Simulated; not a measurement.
**VO2 (Pnnm): energies of magnetic orders**

Aim: at the geometry relaxed with parallel moments, start VO2 (Pnnm) in several magnetic orders and compare their energies.

Computed with an electronic-structure code (DFT PBE, scalar-relativistic, plane waves, PAW, unless a step's input says otherwise).

## Step 1: The starting structure

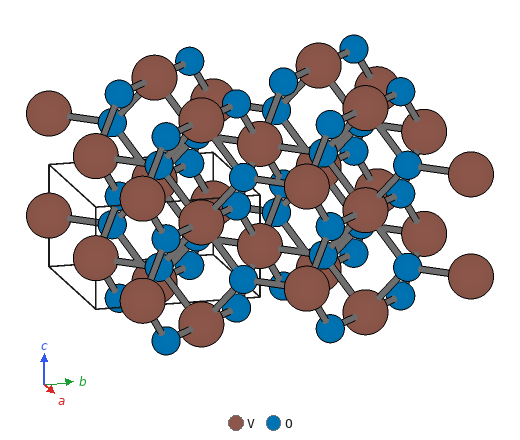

The starting structure, seen slightly off an axis (vanadium brown, oxygen blue). 2×2×2 cells are drawn. Atoms on the faces are drawn again on the opposite ones.

Coordinates:

```
CELL_PARAMETERS angstrom
4.58260 0.00000 0.00000
0.00000 4.58413 0.00000
0.00000 0.00000 2.83825
ATOMIC_POSITIONS crystal
V 0.00000 0.00000 0.50000
V 0.50000 0.50000 0.00000
O 0.29994 0.30010 0.50000
O 0.70006 0.69990 0.50000
O 0.20006 0.80010 0.00000
O 0.79994 0.19990 0.00000
```

This cell comes from an earlier session at PBE: 9.937 Å³/atom at 0.01 GPa, on a 6×6×10 mesh.

## Step 2: Antiferromagnetic, in the cell as typed

input.yaml

```yaml
crystal:
  lattice:
    - [4.5826029389, 0.0, 0.0]
    - [0.0, 4.5841334498, 0.0]
    - [0.0, 0.0, 2.8382474556]
  atoms:
    - { symbol: V, position: [0.0, 0.0, 0.5], spin: 1.0 }
    - { symbol: V, position: [0.5, 0.5, 0.0], spin: -1.0 }
    - { symbol: O, position: [0.2999432971, 0.300100622, 0.5] }
    - { symbol: O, position: [0.7000567029, 0.699899378, 0.5] }
    - { symbol: O, position: [0.2000567029, 0.800100622, 0.0] }
    - { symbol: O, position: [0.7999432971, 0.199899378, 0.0] }
basis:
  ecutwfc: 420
  ecutrho_ratio: 4
kpoints:
  mp_grid: { grid: [6, 6, 10] }
hamiltonian:
  xc: pbe
scf:
  occupations: { method: gaussian, width: 0.05 }
  lower_state_search: "off"
output:
  forces: true
  stress: true
  eigenvalues: true
  populations: true
magnetization:
  spin_polarized: true
```

On the command line:

```sh
> dft run input.yaml --threads 4 --pin off --max-ram 10240MiB --backend cpu --events-out ev --progress --plain --runs-dir out
```

What it wrote (excerpt; [...] marks lines left out):

```text
Warning: RAYON_NUM_THREADS=4 ignored (pool sized by the plan → 4); use --threads N
[...]
Pseudopotentials: kind: paw
Pseudopotential: V, paw, valence charge 13, recommended cutoff 420 eV (normal), V.paw
Pseudopotential: O, paw, valence charge 6, recommended cutoff 420 eV (normal), O.paw
Functional definition: PBE
[...]
Crystal: 6 atoms, lattice volume = 59.624 Å³
Basis set: ecut = 420 eV, 1145 PW (Γ), exchange–correlation on 64×64×40 points (8 copies of the dense FFT grid, shifted against one another)
Bands: 32, of which v1, the nominal top of the filled ones, is band 25 counted from 1 (24 counted from 0)
Symmetry: 4 space group operations
Space group: P2/m (ITA 10), of the structure as read, at distance tolerance 3.9e-5 Å
Magnetic group: BNS 58.397 (UNI 495), of the structure as read, at distance tolerance 3.9e-5 Å
k-points: 120 of 360
[...]
Starting moments: Σ|m| = 2 μB on 2 of 6 sites
Starting magnetic order: altermagnet, d-wave, planar spin-momentum locking; spin-degenerate planes through Γ normal to [0 1 0], [1 0 0] of the run's lattice
[...]
SCF iter   1: F=—  HF=-8098.694361 eV  |F-HF|=—  |Δ(HF+E_count)|=         —  Δρ=3.59e-2 (↑3.59e-2 ↓3.59e-2)  dr2=2.19e0  dr2_m=2.30e-1  M=-0.000 μB ∫|m|=1.425 μB  β_m=0.30  ethr=3.10e-3  ⟨swp⟩=6.2  Hψ=27122  notcnv=0
[...]
spin=Collinear: Kerker preconditioning applied to the charge; magnetization (m = ρ↑ − ρ↓) channel mixes plain (no charge-response kernel on spin).
[...]
SCF converged after 24 iterations
Magnetization: -0.0001 μB (25.0000 up, 25.0000 down)
Absolute magnetization: 1.1346 μB (∫|ρ↑−ρ↓|, with the PAW one-centre terms)
Spin contamination: 0.4622 ħ² per cell (⟨S²⟩ above its minimum at these occupations)
Per-site moments (μB) at R_I (Å): [(0.4081271539451482, 0.792829304499784), (-0.40817834780302736, 0.792829304499784), (-0.0011727924280142436, 0.792829304499784), (-0.0011727924280141384, 0.792829304499784), (0.0011734659366968371, 0.792829304499784), (0.0011734659366968469, 0.792829304499784)]
Free energy (F): -8098.576837 eV
[...]
E sigma→0 (E₀):  -8098.573029 eV
Entropy (-TS):   -0.007615 eV (-1.269 meV/atom)
Fermi energy:    10.979211 eV
[...]
--- Forces (eV/Å), atoms counted from 1 ---
  atom   1  V      0.00000000     0.00000000     0.00000000
  atom   2  V      0.00000000     0.00000000     0.00000000
  atom   3  O      0.05093548     0.05072082     0.00000000
  atom   4  O     -0.05093548    -0.05072082     0.00000000
  atom   5  O     -0.05096397     0.05074932     0.00000000
  atom   6  O      0.05096397    -0.05074932     0.00000000
[...]
--- Stress (GPa, compression-positive) ---
       -0.253179      -0.000005       0.000000
       -0.000005      -0.282161       0.000000
        0.000000       0.000000      -3.494877
  P = ⅓ Tr σ = -1.3434 GPa (-13.434 kbar)
--- Band table (eV; the first three rows and the last of 240) ---
[...]
--- Löwdin populations: 6 sites ---
  site symbol       q [e]    m [muB]
     0      V     11.6570     0.5343
     1      V     11.6570    -0.5344
     2      O      6.6319     0.0008
     3      O      6.6319     0.0008
     4      O      6.6319    -0.0008
     5      O      6.6319    -0.0008
  spilling = 0.003172 (of n_electrons = 50.000000)
```

Caution: the run may have ended on a state that is not the lowest.

Run time: 20 s. Hardware: 4 threads of Arm Neoverse V1, shared host; peak memory 0.61 GiB.

This gives: volume 9.937 Å³/atom, pressure -1.34 GPa, metallic, moments in the atoms' spheres V 0.41, -0.41 μB.

In this order, neighbours among magnetic atoms: 2 of 2 parallel, 0 of 8 parallel (shell by shell, nearest first).

## Step 3: Ferromagnetic, larger cell

input.yaml

```yaml
crystal:
  lattice:
    - [4.5826029389, 0.0, 0.0]
    - [0.0, 4.5841334498, 0.0]
    - [0.0, 0.0, 5.6764949112]
  atoms:
    - { symbol: V, position: [0.0, 0.0, 0.25], spin: 1.0 }
    - { symbol: V, position: [0.5, 0.5, 0.0], spin: 1.0 }
    - { symbol: O, position: [0.2999432971, 0.300100622, 0.25] }
    - { symbol: O, position: [0.7000567029, 0.699899378, 0.25] }
    - { symbol: O, position: [0.2000567029, 0.800100622, 0.0] }
    - { symbol: O, position: [0.7999432971, 0.199899378, 0.0] }
    - { symbol: V, position: [0.0, 0.0, 0.75], spin: 1.0 }
    - { symbol: V, position: [0.5, 0.5, 0.5], spin: 1.0 }
    - { symbol: O, position: [0.2999432971, 0.300100622, 0.75] }
    - { symbol: O, position: [0.7000567029, 0.699899378, 0.75] }
    - { symbol: O, position: [0.2000567029, 0.800100622, 0.5] }
    - { symbol: O, position: [0.7999432971, 0.199899378, 0.5] }
basis:
  ecutwfc: 420
  ecutrho_ratio: 4
kpoints:
  mp_grid: { grid: [6, 6, 4] }
hamiltonian:
  xc: pbe
scf:
  occupations: { method: gaussian, width: 0.05 }
  lower_state_search: "off"
output:
  forces: true
  stress: true
  eigenvalues: true
  populations: true
magnetization:
  spin_polarized: true
```

On the command line:

```sh
> dft run input.yaml --threads 4 --pin off --max-ram 10240MiB --backend cpu --events-out ev --progress --plain --runs-dir out
```

What it wrote (excerpt; [...] marks lines left out):

```text
Warning: RAYON_NUM_THREADS=4 ignored (pool sized by the plan → 4); use --threads N
[...]
Pseudopotentials: kind: paw
Pseudopotential: V, paw, valence charge 13, recommended cutoff 420 eV (normal), V.paw
Pseudopotential: O, paw, valence charge 6, recommended cutoff 420 eV (normal), O.paw
Functional definition: PBE
[...]
Crystal: 12 atoms, lattice volume = 119.248 Å³
Basis set: ecut = 420 eV, 2339 PW (Γ), exchange–correlation on 64×64×80 points (8 copies of the dense FFT grid, shifted against one another)
Bands: 64, of which v1, the nominal top of the filled ones, is band 50 counted from 1 (49 counted from 0)
Symmetry: 16 space group operations
Space group: Pnnm (ITA 58), of the structure as read, at distance tolerance 4.9e-5 Å
Magnetic group: BNS 58.393 (UNI 491), of the structure as read, at distance tolerance 4.9e-5 Å
k-points: 48 of 144
[...]
Starting moments: Σ|m| = 4 μB on 4 of 12 sites
[...]
  atom   5  O      0.01050076    -0.01059503     0.00000000
  atom   6  O     -0.01050076     0.01059503    -0.00000000
  atom   7  V      0.00000000     0.00000000     0.00000000
  atom   8  V     -0.00000000    -0.00000000     0.00000000
[...]
--- Stress (GPa, compression-positive) ---
        0.023121      -0.000000       0.000000
       -0.000000      -0.007304       0.000000
        0.000000       0.000000       0.098491
  P = ⅓ Tr σ = 0.0381 GPa (0.381 kbar)
--- Band table (eV; the first three rows and the last of 96) ---
[...]
--- Löwdin populations: 12 sites ---
  site symbol       q [e]    m [muB]
     0      V     11.6433     1.1162
     1      V     11.6433     1.1162
     2      O      6.6382    -0.0622
     3      O      6.6382    -0.0622
     4      O      6.6382    -0.0622
     5      O      6.6382    -0.0622
     6      V     11.6433     1.1162
     7      V     11.6433     1.1162
     8      O      6.6382    -0.0622
     9      O      6.6382    -0.0622
    10      O      6.6382    -0.0622
    11      O      6.6382    -0.0622
  spilling = 0.003212 (of n_electrons = 100.000000)
```

Run time: 26 s. Hardware: 4 threads of Arm Neoverse V1, shared host; peak memory 0.83 GiB.

Result: volume 9.937 Å³/atom, pressure 0.04 GPa, no gap, moments in the atoms' spheres V 0.83 μB.

## Step 4: Antiferromagnetic, propagation vector (0, 0, 1/2)

Changes to input.yaml since step 3:

```diff
@@ -12,4 +12,4 @@
     - { symbol: O, position: [0.7999432971, 0.199899378, 0.0] }
-    - { symbol: V, position: [0.0, 0.0, 0.75], spin: 1.0 }
-    - { symbol: V, position: [0.5, 0.5, 0.5], spin: 1.0 }
+    - { symbol: V, position: [0.0, 0.0, 0.75], spin: -1.0 }
+    - { symbol: V, position: [0.5, 0.5, 0.5], spin: -1.0 }
     - { symbol: O, position: [0.2999432971, 0.300100622, 0.75] }
```

On the command line:

```sh
> dft run input.yaml --threads 4 --pin off --max-ram 10240MiB --backend cpu --events-out ev --progress --plain --runs-dir out
```

What it wrote (excerpt; [...] marks lines left out):

```text
Warning: RAYON_NUM_THREADS=4 ignored (pool sized by the plan → 4); use --threads N
[...]
Pseudopotentials: kind: paw
Pseudopotential: V, paw, valence charge 13, recommended cutoff 420 eV (normal), V.paw
Pseudopotential: O, paw, valence charge 6, recommended cutoff 420 eV (normal), O.paw
Functional definition: PBE
[...]
Crystal: 12 atoms, lattice volume = 119.248 Å³
Basis set: ecut = 420 eV, 2339 PW (Γ), exchange–correlation on 64×64×80 points (8 copies of the dense FFT grid, shifted against one another)
Bands: 64, of which v1, the nominal top of the filled ones, is band 50 counted from 1 (49 counted from 0)
Symmetry: 4 space group operations
Space group: P21212 (ITA 18), of the structure as read, at distance tolerance 4.9e-5 Å
Magnetic group: BNS 18.21 (UNI 119), of the structure as read, at distance tolerance 4.9e-5 Å
k-points: 48 of 144 (time reversal used)
[...]
Starting moments: Σ|m| = 4 μB on 4 of 12 sites
[...]
  atom   5  O     -0.00922073     0.00900529     0.06690265
  atom   6  O      0.00922073    -0.00900529     0.06690265
  atom   7  V      0.00000000     0.00000000    -0.09567682
  atom   8  V      0.00000000    -0.00000000     0.09567682
[...]
--- Stress (GPa, compression-positive) ---
       -0.085569       0.000000       0.000000
        0.000000      -0.114757       0.000000
        0.000000       0.000000      -3.826396
  P = ⅓ Tr σ = -1.3422 GPa (-13.422 kbar)
--- Band table (eV; the first three rows and the last of 96) ---
[...]
--- Löwdin populations: 12 sites ---
  site symbol       q [e]    m [muB]
     0      V     11.6569     0.6085
     1      V     11.6569     0.6085
     2      O      6.6320    -0.0167
     3      O      6.6320    -0.0167
     4      O      6.6320    -0.0167
     5      O      6.6320    -0.0167
     6      V     11.6569    -0.6085
     7      V     11.6569    -0.6085
     8      O      6.6320     0.0167
     9      O      6.6320     0.0167
    10      O      6.6320     0.0167
    11      O      6.6320     0.0167
  spilling = 0.003165 (of n_electrons = 100.000000)
```

Wall time 24 s (4 threads of Arm Neoverse V1, shared host); peak memory 0.73 GiB.

Read off: volume 9.937 Å³/atom, pressure -1.34 GPa, metallic, moments in the atoms' spheres V 0.47, -0.47 μB.

In this order, neighbours among magnetic atoms: 0 of 2 parallel, 4 of 8 parallel (shell by shell, nearest first).

## Step 5: No spin polarisation

input.yaml

```yaml
crystal:
  lattice:
    - [4.5826029389, 0.0, 0.0]
    - [0.0, 4.5841334498, 0.0]
    - [0.0, 0.0, 2.8382474556]
  atoms:
    - { symbol: V, position: [0.0, 0.0, 0.5] }
    - { symbol: V, position: [0.5, 0.5, 0.0] }
    - { symbol: O, position: [0.2999432971, 0.300100622, 0.5] }
    - { symbol: O, position: [0.7000567029, 0.699899378, 0.5] }
    - { symbol: O, position: [0.2000567029, 0.800100622, 0.0] }
    - { symbol: O, position: [0.7999432971, 0.199899378, 0.0] }
basis:
  ecutwfc: 420
  ecutrho_ratio: 4
kpoints:
  mp_grid: { grid: [6, 6, 10] }
hamiltonian:
  xc: pbe
scf:
  occupations: { method: gaussian, width: 0.05 }
output:
  forces: true
  stress: true
  eigenvalues: true
```

On the command line:

```sh
> dft run input.yaml --threads 4 --pin off --max-ram 10240MiB --backend cpu --events-out ev --progress --plain --runs-dir out
```

What it wrote (excerpt; [...] marks lines left out):

```text
Warning: RAYON_NUM_THREADS=4 ignored (pool sized by the plan → 4); use --threads N
[...]
Pseudopotentials: kind: paw
Pseudopotential: V, paw, valence charge 13, recommended cutoff 420 eV (normal), V.paw
Pseudopotential: O, paw, valence charge 6, recommended cutoff 420 eV (normal), O.paw
Functional definition: PBE
[...]
Crystal: 6 atoms, lattice volume = 59.624 Å³
Basis set: ecut = 420 eV, 1145 PW (Γ), exchange–correlation on 64×64×40 points (8 copies of the dense FFT grid, shifted against one another)
Bands: 31, of which v1, the nominal top of the filled ones, is band 25 counted from 1 (24 counted from 0)
Symmetry: 8 space group operations
Space group: Pnnm (ITA 58), of the structure as read, at distance tolerance 3.9e-5 Å
k-points: 96 of 360
[...]
SCF iter   1: F=—  HF=-8098.565234 eV  |F-HF|=—  |Δ(HF+E_count)|=         —  Δρ=9.66e-3  dr2=1.99e-2  ethr=1.77e-3  ⟨swp⟩=5.8  Hψ=10907  notcnv=0
[...]
SCF iter   6: F=-8098.560151 eV  HF=-8098.560151 eV  |F-HF|=5.45e-9  |Δ(HF+E_count)|=   1.60e-7  Δρ=7.01e-6  dr2=1.91e-8  ethr=2.00e-10  ⟨swp⟩=6.8  Hψ=10857  notcnv=0
[...]
SCF converged after 6 iterations
Free energy (F): -8098.560151 eV
[...]
E sigma→0 (E₀):  -8098.554566 eV
Entropy (-TS):   -0.011169 eV (-1.862 meV/atom)
Fermi energy:    11.047259 eV
[...]
--- Forces (eV/Å), atoms counted from 1 ---
  atom   1  V     -0.00000000     0.00000000     0.00000000
  atom   2  V      0.00000000     0.00000000     0.00000000
  atom   3  O      0.00705549     0.00679744     0.00000000
  atom   4  O     -0.00705549    -0.00679744     0.00000000
  atom   5  O     -0.00705549     0.00679744     0.00000000
  atom   6  O      0.00705549    -0.00679744     0.00000000
[...]
--- Stress (GPa, compression-positive) ---
       -0.147459       0.000000       0.000000
        0.000000      -0.175933       0.000000
        0.000000       0.000000      -6.577157
  P = ⅓ Tr σ = -2.3002 GPa (-23.002 kbar)
--- Band table (eV; the first three rows and the last of 96) ---
[...]
```

Wall time 2.5 s (4 threads of Arm Neoverse V1, shared host); peak memory 0.44 GiB.

Result: volume 9.937 Å³/atom, pressure -2.30 GPa, a metal on this mesh.

## Step 6: The orders side by side

Orders of one name are numbered as they were run above.

```tsv
order	above the lowest (meV/atom)	largest moment (μB)	pressure (GPa)	gap on the mesh (eV)	order kept
ferromagnetic	0.0	0.83	0.0	0.00	yes
antiferromagnetic, in the cell as typed	30.3	0.41	-1.3	0.00	yes
antiferromagnetic, propagation vector (0, 0, 1/2)	27.8	0.47	-1.3	0.00	yes
no spin polarisation	33.3	0.00	-2.3	0.00	yes
```

The first row is the run of the earlier session that started with parallel moments (-1349.7924 eV/atom). A larger cell is measured against the parallel state in that same cell where that was run, so that mesh errors cancel.

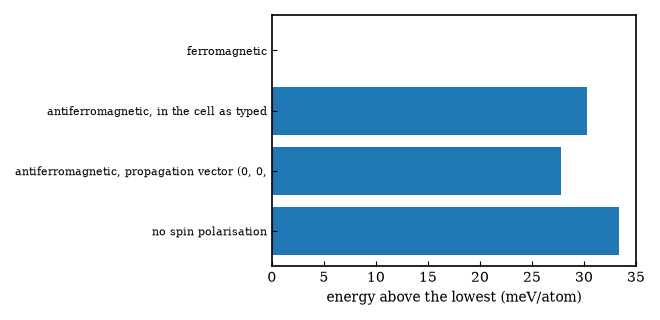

Energy of each order.

## Step 7: Outcome

```
            quantity                                                             value
        orders tried                                                                 4
              lowest                                                     ferromagnetic
largest moment there                                                           0.83 μB
       next above it  antiferromagnetic, propagation vector (0, 0, 1/2), 27.8 meV/atom
```

**Reading.** Of the orders that kept their pattern, the lowest is: ferromagnetic. The next lies 27.8 meV/atom higher. Under stress at this geometry, and so lower once relaxed: antiferromagnetic, in the cell as typed (-1.3 GPa); antiferromagnetic, propagation vector (0, 0, 1/2) (-1.3 GPa); no spin polarisation (-2.3 GPa). Only these orders were tried, at zero temperature; the one found in experiment may not be among them.
